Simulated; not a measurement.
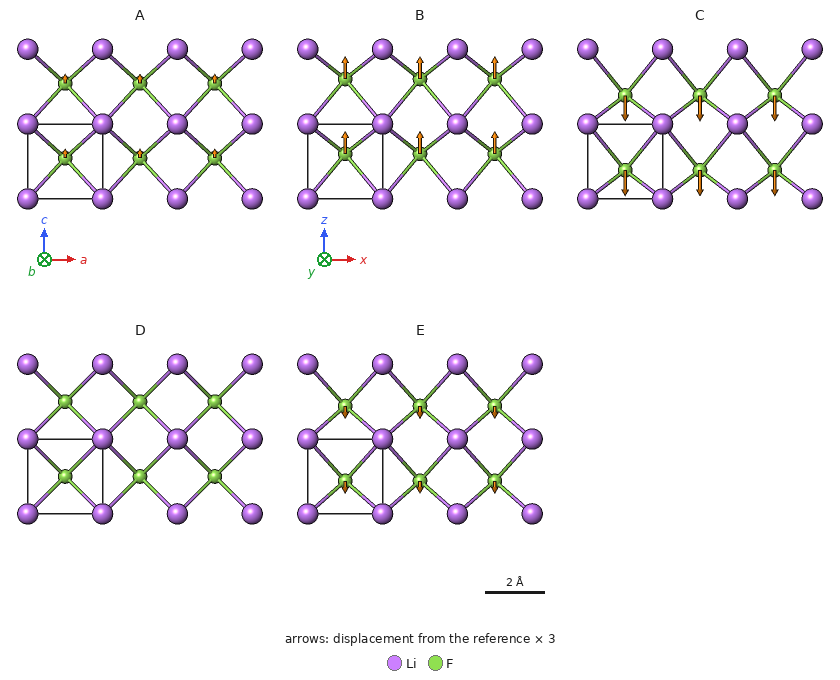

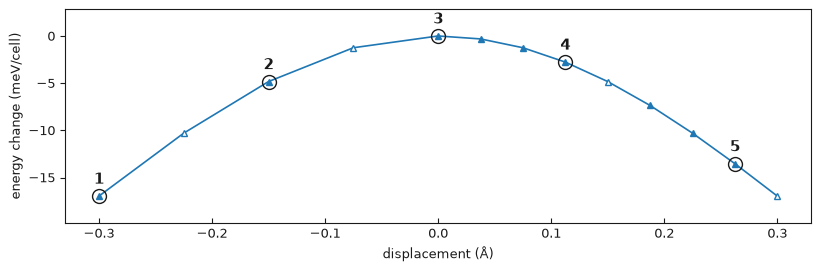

Energy scan for a crystal of LiF (Pm-3m), in which the whole F sublattice is shifted rigidly, along Cartesian [0 0 1], all else fixed. The frames are shuffled; the numbered points of the plot belong to them. Hollow markers are points alike by symmetry, not computed again. The picture is a ball-and-stick view of the cell of the calculation, repeated 3 × 3 × 2 with one cell outlined, seen along the b axis. Orange arrows: displacements from the reference.

Computed with DFT r2SCAN, scalar-relativistic, plane waves, PAW. Set-up: plane-wave cutoff 500 eV; k-point mesh 10 × 10 × 10; occupations gaussian; smearing width 0.05 eV; no spin polarisation. Energies (free energies at the smearing named) are counted from the cell as listed in its source, which wasn't relaxed.

Question: Match the frames to the points.

Answer: Point 1 is frame C (the displacement −0.30 Å, −17.0 meV/cell); 2 is frame E (the displacement −0.15 Å, −4.8 meV/cell); 3 is frame D (the displacement 0.00 Å, 0.0 meV/cell); 4 is frame A (the displacement 0.1125 Å, −2.8 meV/cell); 5 is frame B (the displacement 0.2625 Å, −13.5 meV/cell). The lowest computed point lies at the displacement −0.30 Å and 0.30 Å (by symmetry) (−17.0 meV/cell). A local maximum lies at 0.00 Å (0.0 meV/cell). The energy is still falling at the end of the range, so the minimum along this coordinate lies there or beyond. The reference isn't the lowest point: the distortion gains at least 17.0 meV/cell. The distortion takes the space group from Pm-3m to P4mm.

Cost: 9 of the runs behind this (r2SCAN single point; inputs of 2 atoms) took 0.84 to 2.1 s of wall time each (median 2 s), on one thread (processor not recorded). Launch command: `dft run input.yaml --threads 1 --pin off --max-ram 1228MiB --backend cpu --events-out ev --progress --plain --runs-dir out`. The program was a development build.
